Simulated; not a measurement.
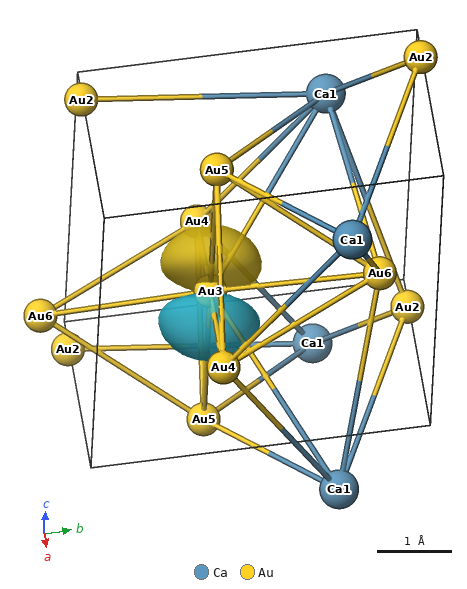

CaAu5: one atom of the 6-atom cell (and its periodic copies) was moved a little. Density after less density before, yellow at +0.3 and cyan at −0.3 e/Å³, seen at an oblique angle; cell a = 5.48 Å, b = 5.48 Å, c = 5.48 Å, α = 60.00°, β = 60.00°, γ = 60.00°. The lobes lie largely inside the PAW sphere, where the density is a smoothed one.

Space group F-43m; the calculation finds a residual pressure of about 5 GPa at this fixed cell.

All numbers below come from an electronic-structure code, DFT PBE, scalar-relativistic, plane waves, PAW.

Question: Find the displaced atom and its direction.

Answer: Au3 moved towards the yellow lobe, upwards in the picture. In the run the shift was 0.05 Å roughly along [−1 0 1] in the axes of the cell drawn.

Question: What restoring force does the calculation give for this move?

Answer: The force on it changes by 0.26 eV/Å along the move, against it: a stiffness of about 5.2 eV/Å² for this sublattice shift.

Of two timed runs behind this (inputs of 6 atoms), the shorter needed 39 s of wall time and the longer 3.1 min, on 2 threads of Arm Neoverse N1. The hosts were shared, so the times are rough. The program was a development build.
